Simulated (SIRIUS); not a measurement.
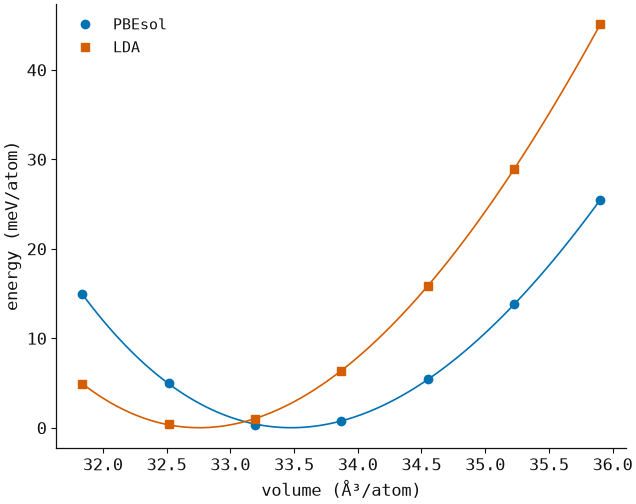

Figure. Energy against volume, with one curve for each functional, for Bi₂Te₃ (space group R-3m).

The fitted equilibrium volumes, smallest first, are LDA 32.757, PBEsol 33.478 Å³/atom. The fitted bulk moduli, smallest first, are PBEsol 53.7, LDA 57.8 GPa.

How it was computed, with SIRIUS 7.12.0: all-electron LAPW DFT, no spin polarisation; energies at scaled volumes of the given cell, shape and fractions fixed, counted from the fit's minimum, third-order Birch-Murnaghan fit. All runs: no spin polarisation.

| setting | value |
| --- | --- |
| k mesh | 6×6×6 |
| occupations | Fermi–Dirac |
| smearing width | 0.05 eV |
| potentials | all electron FP LAPW |

Caveats: spin-orbit coupling left out, heavy elements; the atomic fractions, and in a volume scan the shape, are frozen while scaling, which makes layered, chain and framework solids too stiff.

Wall time of the runs with 5 atoms in the input: PBEsol equation of state, 63 min on 2 threads of Arm Neoverse V2; LDA equation of state, 66 min on 2 threads of Arm Neoverse V1. The times give a sense of scale, and aren't a controlled comparison. The hosts were shared with other jobs.
